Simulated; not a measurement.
System: a (100) slab cut from SrHg (Pm-3m), ended by Hg above and Sr below, 6 atoms in the cell.

```yaml
crystal:
  lattice:
    - [4.01591, 0.00000, 0.00000]
    - [0.00000, 4.01591, 0.00000]
    - [0.00000, 0.00000, 25.03977]
  atoms:
    - { symbol: Sr, position: [0.50000, 0.50000, 0.29952] }
    - { symbol: Hg, position: [0.00000, 0.00000, 0.37971] }
    - { symbol: Sr, position: [0.50000, 0.50000, 0.45990] }
    - { symbol: Hg, position: [0.00000, 0.00000, 0.54010] }
    - { symbol: Sr, position: [0.50000, 0.50000, 0.62029] }
    - { symbol: Hg, position: [0.00000, 0.00000, 0.70048] }
```

Level of theory: DFT PBE, scalar-relativistic, plane waves, PAW, no spin polarisation, 9×9×1 k mesh, 550 eV cutoff.

What does the potential across the slab give for the work function?

The work function is 3.74 eV at the right face and 2.78 eV at the left. The vacuum level is 0.96 eV higher at the right than at the left, so the slab carries a dipole along its normal; the ramp in the vacuum, at or near the edge of the plot, is the dipole correction that keeps each side flat. The outermost atoms are 10.0 Å apart, which leaves 15.0 Å of vacuum in a cell 25.0 Å high.

Spin-orbit coupling is left out, which matters for Hg.

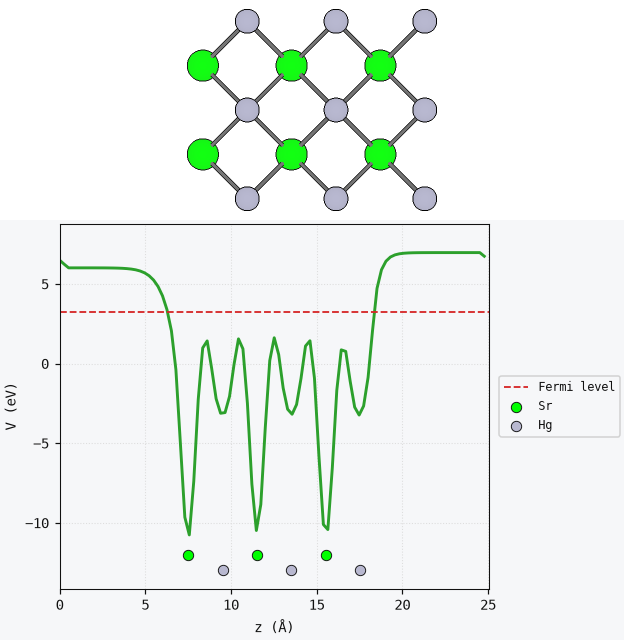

Plane-averaged electrostatic potential energy of an electron across the slab; circles at the bottom mark the heights of the atoms. The structure is drawn too.

Time and hardware: the PBE single point behind this (6 atoms in its input) needed 77 s on one thread of Arm Neoverse N1, with a peak memory of 0.75 GiB. Command: `dft run input.yaml --threads 1 --pin off --max-ram 2560MiB --backend cpu --events-out ev --progress --plain --runs-dir out`. The host was shared, and the program was a development build.
